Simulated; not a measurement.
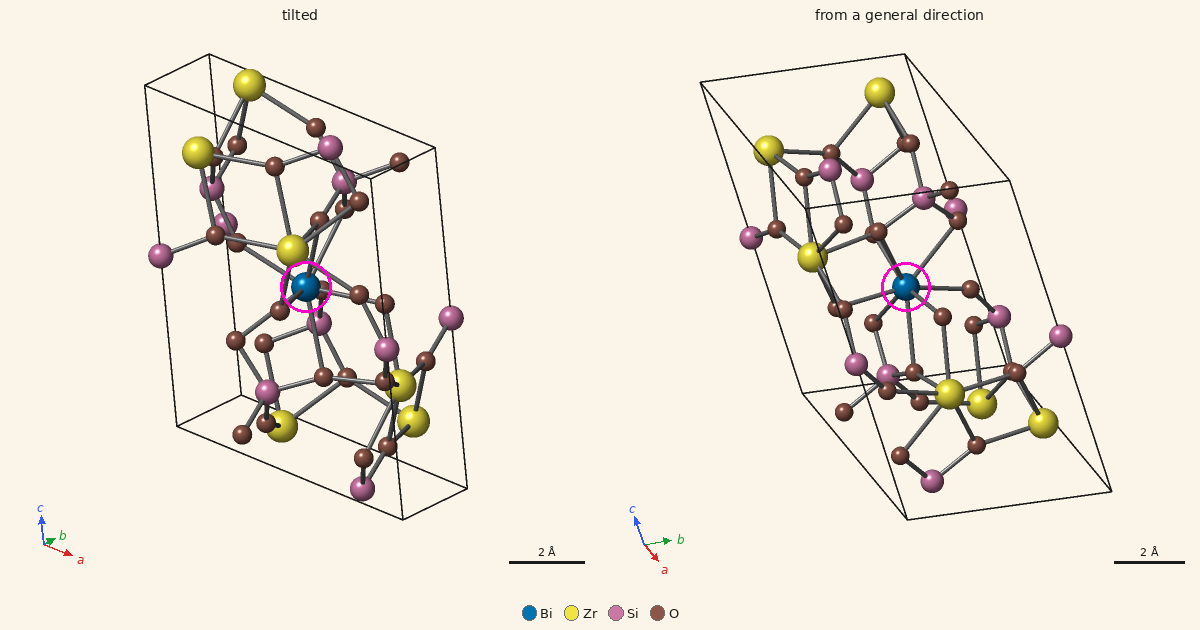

Structure drawing (ball-and-stick), viewed slightly off an axis and from a general direction. The lines enclose the supercell; boundary atoms appear with their images. The host is ZrSiO4, in a cell of 36 sites, and the cell carries a charge of -1. A ring marks the defect's site.

**How does this supercell depart from the perfect host?**

Bismuth on a zirconium site (a substitutional impurity). It is bonded to eight O at about 2.2 to 2.5 Å. Some metal-metal contacts may not be counted.

The atoms were relaxed in the host's cell with the program, DFT PBE, scalar-relativistic, plane waves, PAW.

Cost: the PBE relaxation behind this (36 atoms in its input) needed 20 s (wall time) on 8 threads of Arm Neoverse V2, with a peak memory of 1.5 GiB. The machine was shared, and the program was a development build.
